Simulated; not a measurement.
**Energy of ScAl along a strain of the cell**

System: ScAl (P4/mmm, 2 atoms in the cell).
Method: DFT r2SCAN, scalar-relativistic, plane waves, PAW, no spin polarisation.

The 5 runs differ only in the geometry, by a strain of the cell at fixed fractional positions. Against run 3, the strain is εxx = η and εyy = η. The structure derives from a Materials Project entry.

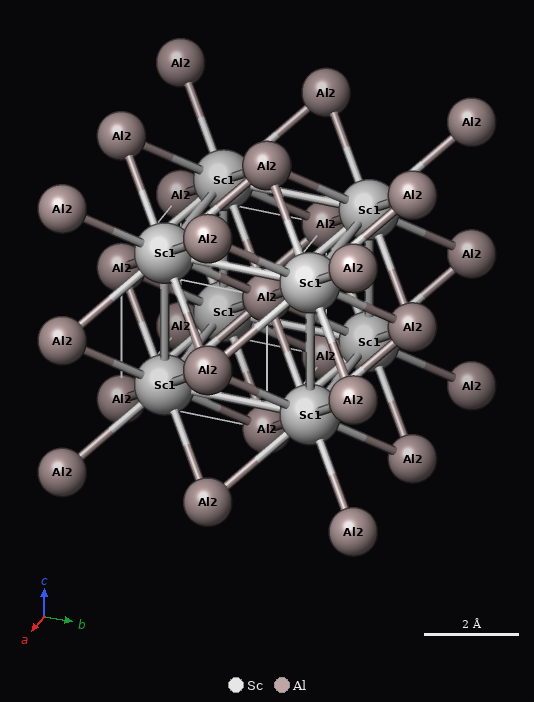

Figure 1. The structure of run 3 (ball-and-stick view of the cell of the calculation, repeated 2 × 2 × 2, seen at an oblique angle; atoms are numbered from 1 in the order of the input). An atom can appear more than once, as a periodic image.

## Input of run 3
```yaml
crystal:
  lattice:
    - [3.37034897, 0.0, 0.0]
    - [0.0, 3.37034897, 0.0]
    - [0.0, 0.0, 3.2692385009]
  atoms:
    - { symbol: Sc, position: [0.5, 0.5, 0.5] }
    - { symbol: Al, position: [0.0, 0.0, 0.0] }
basis:
  ecutwfc: 500
kpoints:
  mp_grid: { grid: [14, 14, 14] }
hamiltonian:
  xc: r2scan
scf:
  occupations: { method: gaussian, width: 0.15 }
output:
  forces: true
  stress: true
  eigenvalues: true
```

Command:
```bash
dft run input.yaml --threads 1 --pin off --max-ram 2560MiB --backend cpu --events-out ev --progress --plain --runs-dir out
```

Run 2 differs from it as follows:
```diff
-    - [3.37034897, 0.0, 0.0]
-    - [0.0, 3.37034897, 0.0]
+    - [3.3197937355, 0.0, 0.0]
+    - [0.0, 3.3197937355, 0.0]
```

## Results, with one run withheld

| run | strain parameter η (%) | free energy per atom, from the lowest run given (meV) | pressure (GPa) |
| --- | --- | --- | --- |
| 1 | −3.0000 | 40.49 | 8.90 |
| 2 | −1.5000 | ? | ? |
| 3 | 0.0000 | 3.21 | 2.64 |
| 4 | 1.5000 | 0.00 | 0.09 |
| 5 | 3.0000 | 5.72 | −2.13 |

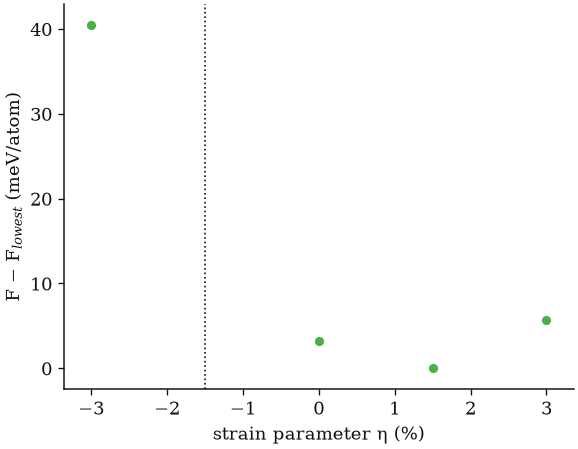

Figure 2. Free energy per atom of the runs given; the dotted line marks run 2.

Fit the runs given and predict run 2.

A quadratic polynomial in the coordinate, fitted to the 4 runs given, misses them by at most 0.30 meV per atom. With x = η − 0.3750, it reads F = 1.5761 − 4.1278 x + 2.19 x² (meV per atom). At run 2 it gives 17.01 meV per atom, and the run itself gives 16.35. The fit has its minimum at η = 1.3174 %. The fit misses that run by 0.66 meV per atom.

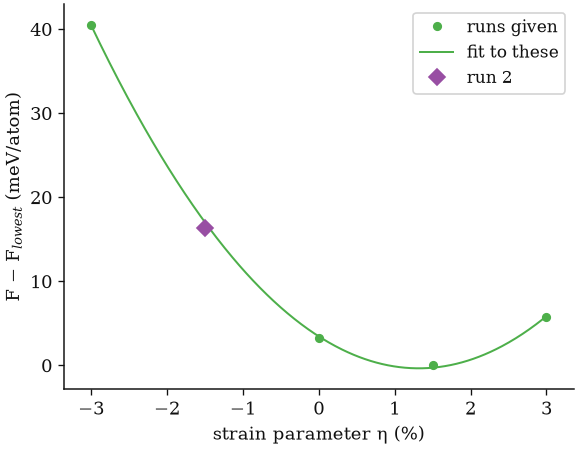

Figure 3. The fit and the withheld run.

## Output, shortened to warnings, some set-up lines, iterations and results (run 2)
```
Basis set: ecut = 500 eV, 923 PW (Γ), exchange–correlation on 100×100×96 points (64 copies of the dense FFT grid, shifted against one another)
Symmetry: 16 space group operations
k-points: 288 of 2744
Initial density: superposition of atomic densities (neutral atoms: chi_scale 0, normalization atom), corrected by the library's trained network
[...]
SCF iter   1: F=—  HF=-2681.892656 eV  |F-HF|=—  |Δ(HF+E_count)|=         —  Δρ=7.59e-3  dr2=1.69e-2  dr2_τ=1.15e-2  ethr=1.77e-3  ⟨swp⟩=5.0  Hψ=16823  notcnv=0
SCF iter   2: F=—  HF=-2681.932055 eV  |F-HF|=—  |Δ(HF+E_count)|=   3.94e-2  Δρ=3.55e-3  dr2=3.88e-3  dr2_τ=1.59e-4  ethr=1.21e-4  ⟨swp⟩=2.3  Hψ=8323  notcnv=0
SCF iter   3: F=—  HF=-2681.931360 eV  |F-HF|=—  |Δ(HF+E_count)|=   6.95e-4  Δρ=5.69e-4  dr2=1.09e-4  dr2_τ=1.25e-5  ethr=2.77e-5  ⟨swp⟩=2.8  Hψ=4949  notcnv=0
SCF iter   4: F=—  HF=-2681.931392 eV  |F-HF|=—  |Δ(HF+E_count)|=   3.22e-5  Δρ=1.63e-4  dr2=1.33e-5  dr2_τ=7.85e-7  ethr=7.78e-7  ⟨swp⟩=2.0  Hψ=4890  notcnv=0
SCF iter   5: F=—  HF=-2681.931390 eV  |F-HF|=—  |Δ(HF+E_count)|=   2.14e-6  Δρ=3.44e-5  dr2=1.81e-7  dr2_τ=2.77e-8  ethr=9.49e-8  ⟨swp⟩=2.4  Hψ=4545  notcnv=0
SCF iter   6: F=-2681.931390 eV  HF=-2681.931390 eV  |F-HF|=1.23e-9  |Δ(HF+E_count)|=   3.18e-7  Δρ=6.03e-6  dr2=6.73e-9  dr2_τ=1.52e-9  ethr=7.14e-10  ⟨swp⟩=5.0  Hψ=13867  …
SCF 1 converged in 6 iterations: F = -2681.931390 eV  dr2 = 6.73e-9
SCF converged after 6 iterations
Free energy (F): -2681.931390 eV
Harris-Foulkes:  -2681.931390 eV  (|F-HF|=1.23e-9)
Internal energy: -2681.923770 eV  (E = F + TS)
E sigma→0 (E₀):  -2681.927580 eV
Entropy (-TS):   -0.007620 eV (-3.810 meV/atom)
Fermi energy:    10.434057 eV
--- Per-component energies (eV) ---
  E_band       = -152.293490
  E_kinetic    = 287.135253
  E_local      = -889.244425  (includes V_loc(G=0)·N_el)
  E_nonlocal   = 92.270434
  E_hartree    = 323.671735
  E_xc         = -138.290548
  E_vxc        = -174.455466  (∫ρ·V_xc dr)
  E_paw        = -1437.780347  (= ΣΔE_a)
  E_vpaw       = -125.777874  (= ΣTr[D̂ρ^β])
  E_aug_tail   = 0.000004  (compensation charges beyond the density's cutoff)
  E_vtau       = 10.434222  (kinetic-family band-sum trace: ∫τ·v_τ [+ j·A + Jᵃ·Aᵃ] dr)
  E_ewald      = -919.387276
  E_core_change = -0.298600  (= ΣΔE_core)
  E_smearing   = -0.007620  (= −TS)
  E_closure    = 0.000000  (closes the sum)
  Σ components = -2681.931390   (vs F -2681.931390, Δ=0.00e0)
--- Forces (eV/Å), atoms counted from 1 ---
  atom   1  Sc     0.00000000    -0.00000000    -0.00000000
  atom   2  Al     0.00000000     0.00000000     0.00000000
  max |Σ_I F_I| component: 4.44e-29 eV/Å
--- Stress (GPa, compression-positive) ---
        5.389507       0.000000       0.000000
        0.000000       5.389507       0.000000
        0.000000       0.000000       5.917721
  P = ⅓ Tr σ = 5.5656 GPa (55.656 kbar)
```

Time and hardware: 5 timed runs behind this (r2SCAN single point; inputs of 2 atoms) needed 11 to 27 s of wall time each (median 24 s), on one thread of Intel Xeon at 2.5 GHz (Skylake/Cascade Lake). The hosts were shared with other jobs. The program was a development build.
